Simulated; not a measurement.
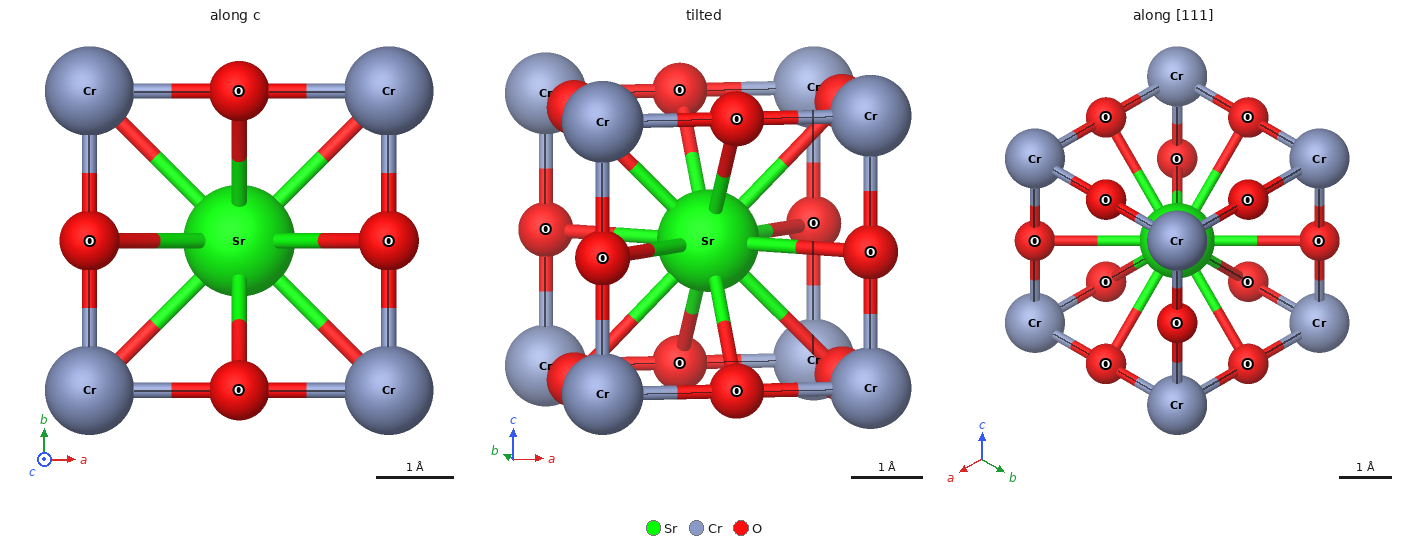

Ball-and-stick drawing of the structure, looking along the c axis, slightly off an axis and along [111]. The conventional unit cell is outlined; an atom on or near a face, edge or corner is repeated at each equivalent position.

Unit-cell dimensions: a = 3.893 Å, b = 3.893 Å, c = 3.893 Å, α = 90.00°, β = 90.00°, γ = 90.00°.

Connected in the drawing: Cr–O up to 2.45 Å, O–Sr up to 3.39 Å (cut-off distances).

What composition does the cell have?

Answer. SrCrO3. The cell holds 1 Sr, 1 Cr, 3 O, counting shared atoms by their share.

Identify the space group.

Answer. Pm-3m (No. 221), with Sr on 1b, Cr on 1a and O on 3d.

Describe the environment of the Sr atoms.

Answer. Twelve O in a cuboctahedral arrangement at about 2.8 Å.

The structure comes from a structure listed in the Materials Project. Earlier steps of the study may have refined or changed the cell and positions. It went into a calculation with the program.

At this level of theory the cell isn't at rest (stretched, at -6 GPa), so its distances can differ from those at equilibrium, the more so the softer the solid.

The PBE single point behind this (5 atoms in its input) needed 28 s of wall time on one thread of Arm Neoverse V1, with a peak memory of 0.42 GiB. Launch command: `dft run input.yaml --threads 1 --pin off --max-ram 2560MiB --backend cpu --events-out ev --progress --plain --runs-dir out`. The host was shared with other jobs. The program was a development build.
